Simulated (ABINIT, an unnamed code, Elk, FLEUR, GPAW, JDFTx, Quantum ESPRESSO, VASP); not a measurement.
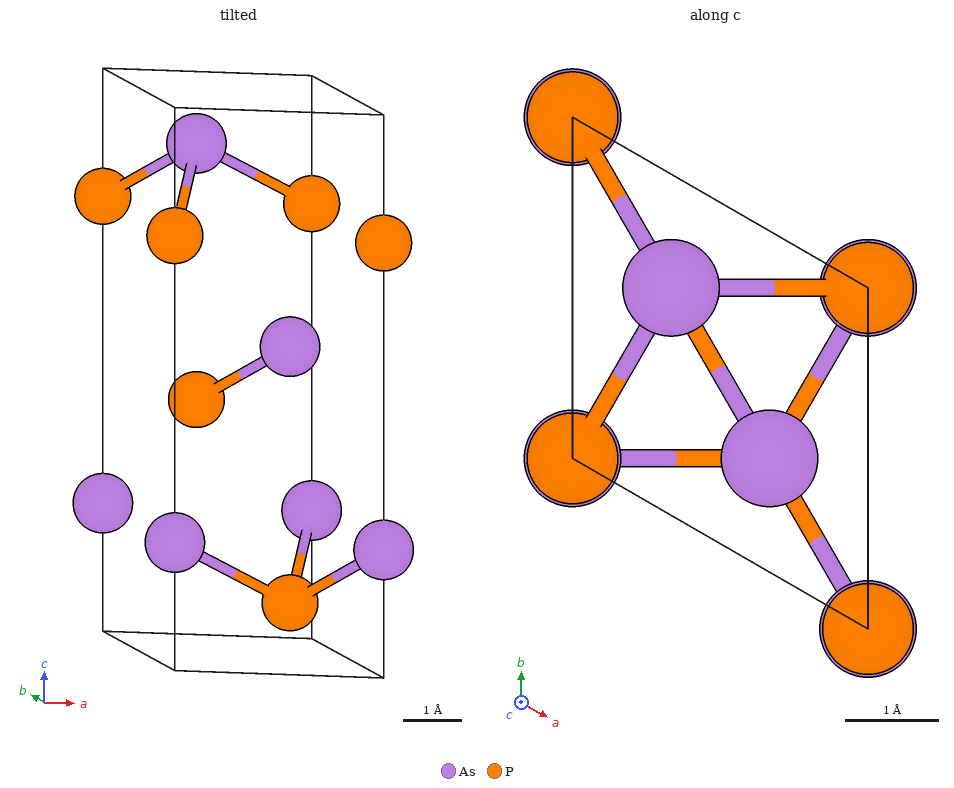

AsP, space group R3m (No. 160), a = 3.685 Å, b = 3.685 Å, c = 9.979 Å, α = 90.00°, β = 90.00°, γ = 120.00° (19.56 Å³/atom). Shown here is a ball-and-stick view of the crystal, taken slightly off an axis and along the c axis. The outline marks the conventional unit cell. The cell is a structure listed in the Materials Project. It needn't be the stable form of this composition.

The cell was scaled uniformly, at fixed shape and fractional positions, in eight programs or potential sets. Alike in all runs: functional PBE; k mesh 9 × 9 × 9 on the run's cell of 2 atoms; occupations fermi-dirac, width 0.05 eV; no spin polarisation; no spin-orbit coupling.

Energies from FLEUR (all-electron):

```tsv
volume (Å³/atom)	E − E(lowest point) (meV/atom)
18.388	16.19
18.779	6.33
19.170	1.09
19.561	0.00
19.952	2.66
20.344	8.71
20.735	17.84
```

Question: Fit a third-order Birch-Murnaghan equation of state to these points.

Answer: V0 = 19.47 Å³/atom, B0 = 78.2 GPa and B0′ = 4.1. V0 lies 0.4 % below the volume of the cell as given.

The same fit in all programs:

```tsv
program	V0 (Å³/atom)	B0 (GPa)	B0′
FLEUR (all-electron)	19.47	78.2	4.1
ABINIT (JTH PAW PBE v2.0)	19.49	78.2	4.0
GPAW (PAW data 1.2.1)	19.52	78.8	4.1
JDFTx (PseudoDojo 0.5 standard)	19.49	78.2	4.1
VASP (PBE potentials, release 64 As, P)	19.50	78.7	4.1
unnamed-code LAPW (all-electron)	19.47	78.2	4.1
Quantum ESPRESSO (SSSP 1.3 efficiency)	19.51	78.7	4.1
Elk (all-electron)	?	?	?
```

Question: Estimate the row of Elk (all-electron).

Answer: V0 = 19.47 Å³/atom, B0 = 78.3 GPa and B0′ = 4.1. The other rows span 19.47 to 19.52 Å³/atom and 78.2 to 78.8 GPa.

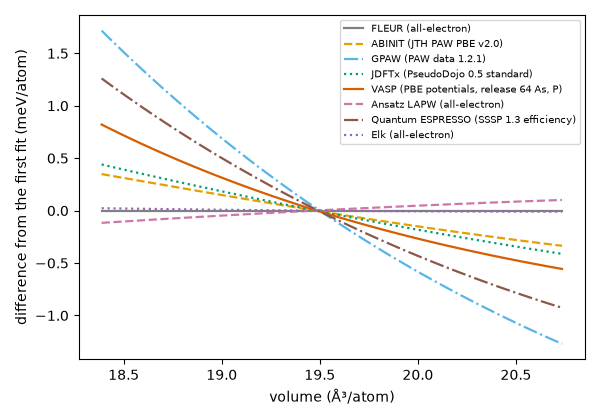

Each fitted curve, counted from its own minimum, less that of FLEUR (all-electron). With one functional throughout, the spread comes from potentials, basis sets and numerical settings; B0′ is uncertain by a few tenths over so narrow a range.

Caveat: the cell was scaled at fixed shape and fractional positions, which overstates the stiffness of a crystal with free parameters, most of all of layers and chains.

Wall-clock with 2 atoms in the input: PBE equation of state in the unnamed code, 5 min on one thread. The hosts were shared with other jobs. The unnamed code was a development build. The version of Quantum ESPRESSO was 7.5.
